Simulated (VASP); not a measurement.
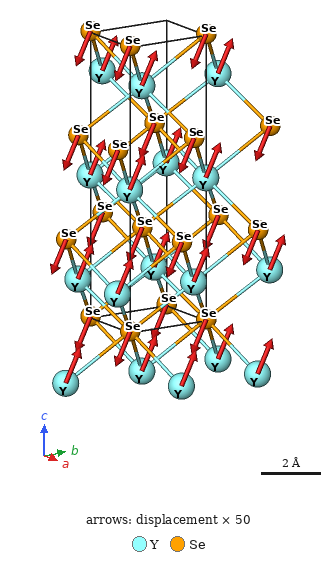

This is a relaxation of solid YSe (set up in Cm). The starting structure is drawn; red arrows show the displacements (the part carried along by the change of the cell is left out), magnified 50 times.

Style: ball-and-stick. Shown: the conventional cell (3 times the calculation's cell), slightly off an axis. Lengths and directions refer to the drawn axes.

The run lets cell and atoms move, from this start: atoms moved at random by about 0.1 A.

Method: Kohn-Sham DFT of a periodic cell, RPBE with D3, DFT+U, VASP PAW PBE potentials, recommended in VASP 6.6.1.

Input
```
SYSTEM = YSe
ALGO = Fast ; EDIFF = 1E-5
EDIFFG = -0.01 ; ENCUT = 600
GGA = RP ; IBRION = 2
ISIF = 3 ; ISMEAR = 0
ISYM = 1 ; IVDW = 11
KSPACING = 0.2 ; LASPH = .True.
LCHARG = .False. ; LDAU = .True.
LDAUJ = 1 0 ; LDAUL = 2 -1
LDAUPRINT = 1 ; LDAUTYPE = 1
LDAUU = 4 0 ; LMAXMIX = 4
LREAL = .False. ; LWAVE = .False.
NELM = 80 ; NSW = 40
PREC = Accurate ; SIGMA = 0.05
```

Run as
```bash
cat potpaw_PBE.64/Y_sv/POTCAR potpaw_PBE.64/Se/POTCAR > POTCAR
mpirun -np 1 vasp_std > vasp.out
```

Describe the change and its energy.

The largest moves relative to the cell, 0.027 Å, are those of Y and Se atoms. Largest moves by element: Se 0.027 Å, Y 0.027 Å. The volume changes by +8.4 %, with a = b 4.033 → 4.143 Å (+2.7 %), c 9.878 → 10.143 Å (+2.7 %). Some distances before and after: Se–Y 2.807 → 2.929 Å, Se–Y 2.833 → 2.929 Å, Se–Y 2.871 → 2.929 Å, Se–Y 2.896 → 2.929 Å. The space group (tolerance 0.01 Å) goes from Cm (No. 8) to Fm-3m (No. 225). After 8 geometry steps the energy has fallen by 44.5 meV per atom. Largest force component: 0.36 eV/Å at the start, 0.00084 eV/Å at the end. Pressure: 7.10 GPa at the start and 0.02 GPa at the end.

Cost: the RPBE+D3+U cell relaxation behind this (2 atoms in its input) needed 15 min of wall time on one MPI rank of AMD EPYC 9R45 (Zen 5). The host was shared, so the time is rough.
